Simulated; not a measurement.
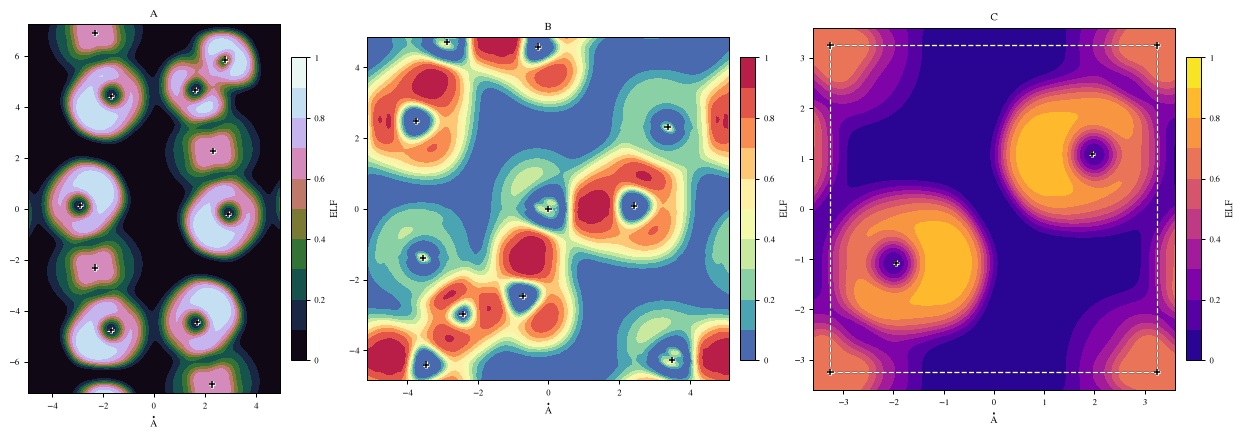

The electron localisation function of 3 systems, each on a plane through atoms (crosses mark nuclei in the plane).

Level of theory: DFT PBE, scalar-relativistic, plane waves, PAW.

System 1: Pt9Se18O (cell with a defect), the (011̄) plane of the calculation cell. 

System 2: Al8Ga8P16C (cell charge +2, with a compensating background) (cell with a defect), the (011̄) plane of the calculation cell. 

System 3: PtSe2, the (110) plane of the conventional cell. Space group P-3m1; a cell that goes back to a database of computed crystals (as listed there, or changed since), not necessarily the ambient phase.

```yaml
crystal:
  lattice:
    - [3.75156, 0.00000, 0.00000]
    - [-1.87578, 3.24895, 0.00000]
    - [0.00000, 0.00000, 6.50133]
  atoms:
    - { symbol: Pt, position: [0.00000, 0.00000, 0.00000] }
    - { symbol: Se, position: [0.66667, 0.33333, 0.79903] }
    - { symbol: Se, position: [0.33333, 0.66667, 0.20097] }
```

Which map belongs to which system?

Answer. Panel A is system 1, Pt9Se18O: the plane holds Pt, Se and O. Se–O (1.67 Å): the ELF peaks at about 0.70 between the atoms. Panel B is system 2, Al8Ga8P16C: the plane holds Al, Ga, P and C. P–C (1.77 Å): the ELF peaks at about 0.90 between the atoms, as expected for localised, covalent bonding. Panel C is system 3, PtSe2: the plane holds Pt and Se. Pt–Se (2.53 Å): the ELF is about 0.50 at the midpoint.

Wall times: PBE cell relaxation (3 atoms), 39 s on one thread; PBE relaxation (2 runs, 28 to 33 atoms), 59 s to 7.1 min each on 4 threads. They ran on various Intel Xeon processors. Launch command of the longest: `dft run input.yaml --threads 4 --pin off --max-ram 10240MiB --backend cpu --events-out ev --progress --plain --runs-dir out`. Each time covers all that its run computed. The hosts were shared with other jobs. The program was a development build.
